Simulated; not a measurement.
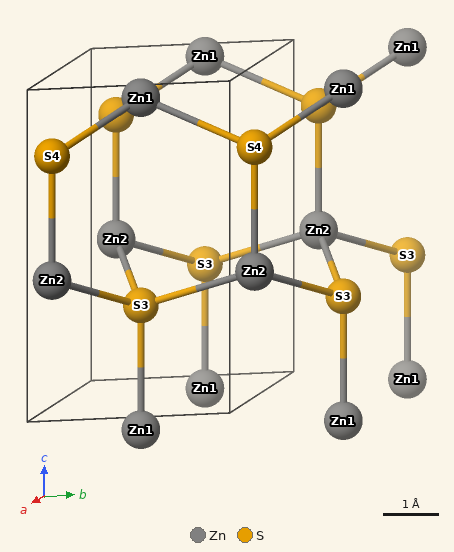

The starting point is a crystal of ZnS (set up in P6_3mc). A ball-and-stick model of the cell of the calculation, repeated 2 × 2 × 1 with one cell outlined, seen slightly off an axis.

All numbers below come from an electronic-structure code, DFT r2SCAN, scalar-relativistic, plane waves, PAW. Set-up: plane-wave cutoff 500 eV; k-point mesh 6 × 6 × 4; occupations gaussian; smearing width 0.02 eV; no spin polarisation.

Change: Strain along c alone, −2.0 %, is applied. The other axes are held and the atoms relaxed.

### Predict the response.

The drawn cell changes as follows: a = b unchanged at 3.807 Å, c 6.245 → 6.120 Å (−2.0 %); the volume changes by −2.0 %. The largest moves relative to the cell, 0.011 Å, are those of Zn1, Zn2, S3 and S4. S4 goes along +c. Largest moves by element: S 0.011 Å, Zn 0.011 Å. Among the bonded contacts that change: S–Zn 2.335 → 2.314 to 2.321 Å. The space group stays P6_3mc (No. 186). Energy change: +3.8 meV per atom. The pressure goes from 0.0 to 1.7 GPa. The principal stresses (compression positive) are 3.1 GPa along c and 1.0 GPa across it. The gap on the k-mesh: 2.78 eV before, 2.92 eV after.

The changed structure in the same view:

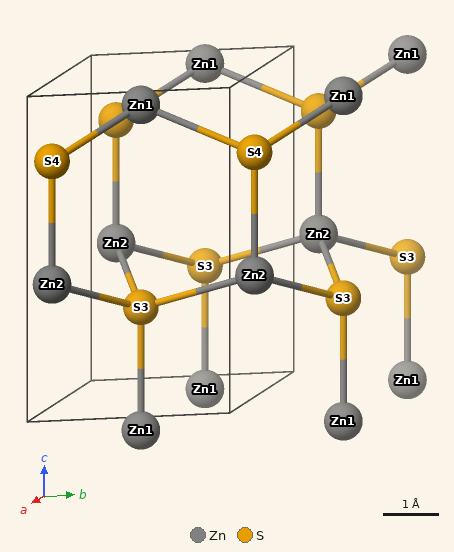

Wall times with 4 atoms in the input, where recorded: r2SCAN single point, 10 s; r2SCAN relaxation, 37 s. They ran on one thread of Arm Neoverse V1. Launch command: `dft run input.yaml --threads 1 --pin off --max-ram 2560MiB --backend cpu --events-out ev --progress --plain --runs-dir out`. The times give a sense of scale, and aren't a controlled comparison. The hosts were shared, and the program was a development build.
